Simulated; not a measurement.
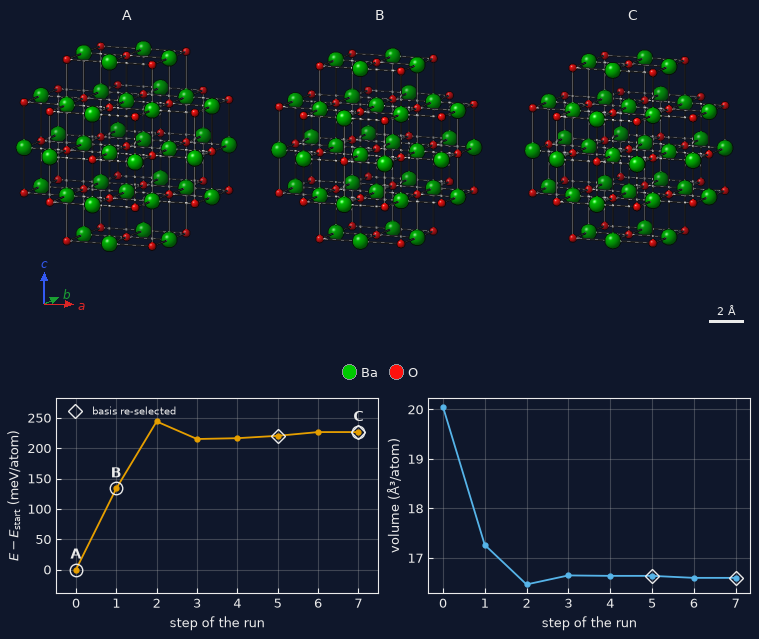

Frames of a relaxation of a crystal of BaO (set up in Fm-3m), marked on the history of the run. A ball-and-stick model of the conventional cell (4 times the calculation's cell), seen slightly off an axis. Lengths and directions refer to the drawn axes.

Case: relaxed at 25 GPa.

The calculation used DFT LDA, scalar-relativistic, plane waves, PAW. Settings: plane-wave cutoff 420 eV; k-point mesh 8 × 8 × 8; occupations fixed; target pressure 25 GPa; no spin polarisation; cell and atoms relaxed; force threshold 0.001 eV/Å; at most 60 steps.

Describe the path.

Answer. The atoms keep their places relative to the cell (all moves are under 0.005 Å). The drawn cell changes as follows: a = b = c 5.434 → 5.102 Å (−6.1 %); the volume changes by −17.2 %. Some distances before and after: Ba–O 2.717 → 2.551 Å. The space group stays Fm-3m (No. 225). Over 5 accepted moves (7 points after the start) the energy rises by 227 meV per atom. With the target pressure of 25 GPa, the enthalpy E + pV changes by −313 meV per atom. All forces vanish by symmetry, so only the cell relaxes. Pressure: −0.01 GPa at the start and 25.00 GPa at the end. At 2 points the geometry stayed and the basis and grid were re-selected for the new cell (energy shift of 3.9 meV per atom at most each time). The run took roughly 9 core-seconds on a shared host. From step 0 to 1: volume −13.9 %, energy +134 meV per atom. From step 1 to 7: volume −3.9 %, energy +92.9 meV per atom.

| step | E − E(0), meV/atom | pressure, GPa | volume, Å³/atom | note |
| --- | --- | --- | --- | --- |
| 0 | 0.00 | -0.01 | 20.057 |  |
| 1 | 133.73 | 18.53 | 17.265 |  |
| 2 | 244.07 | 27.00 | 16.465 |  |
| 3 | 215.17 | 24.90 | 16.647 |  |
| 4 | 216.49 | 25.00 | 16.639 |  |
| 5 | 220.43 | 24.54 | 16.639 | same geometry, new basis |
| 6 | 226.57 | 25.01 | 16.598 |  |
| 7 | 226.60 | 25.00 | 16.598 | same geometry, new basis |
